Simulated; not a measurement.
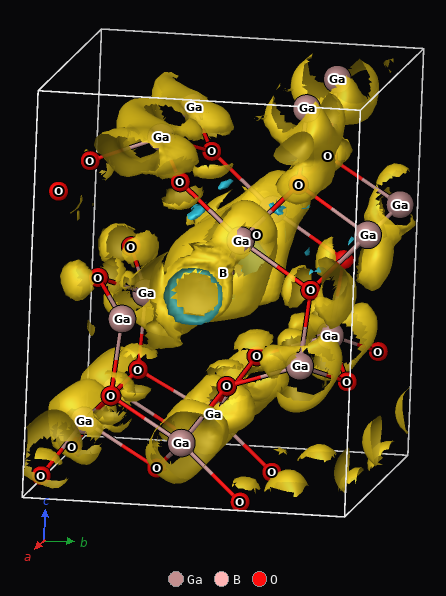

*B on an oxygen site in Ga2O3 (40-site supercell, charge −1 at the neutral defect's positions). Change of density from the neutral defect, for each electron added, positive where density is gained: yellow surfaces at +0.004 and cyan ones at −0.004 1/Å³, in the supercell (defect at the centre) seen slightly off an axis (the regions close to the nuclei are left out). Cores are masked to 0.8 Å (Ga), 0.7 Å (B) and 0.6 Å (O).*

Host space group C2/m; k mesh 2×2×1, Gaussian smearing of 0.05 eV; spin-polarised; the charge is compensated by a uniform background, with no correction for the cell's size. Periodic copies of the defect are only 6.1 Å apart, so its states may overlap. The defect started at one place with small seeded moments; other sites and spin states weren't tried.

Theory: DFT PBE, scalar-relativistic, plane waves, PAW.

The plotted fields are those of the smooth pseudo-waves, so they aren't physical inside the PAW spheres.

### Where does the charge come from or go?

The map is the change of the whole density, so it holds the host's screening as well as the carrier: about 20 % of it stands above the even share that like atoms far from the site hold, and about 20 % lies on the four atoms within 2.2 Å of the site, out of 40. The largest shares are on the B atom at the site (15 %) and one O atom 3.0 Å from the site (under 10 %).
Shares are sums over atomic cells sized by the Bader volumes.
The moment goes from 0.0 to 0.5 μB; a value that isn't whole means levels partly filled, by the smearing or over the k-points.
The charged cell has no gap at its Fermi level and the moment changes by less than the charge: the charge is exchanged largely with partly filled bands or levels, so in this small cell it isn't a clean charge state of the defect, whatever the isolated defect does.
The neutral cell has no gap at its Fermi level: its highest electrons sit in a partly filled band, so moments needn't be whole; PBE's narrow gaps, its spreading of carriers and the small cell can add to this.

Run times: 83 s (charged defect), 2.6 s (perfect supercell) and 84 s (neutral defect), on 4 threads of AMD EPYC 9R45 96-Core Processor (Zen 5), with other jobs on the host.
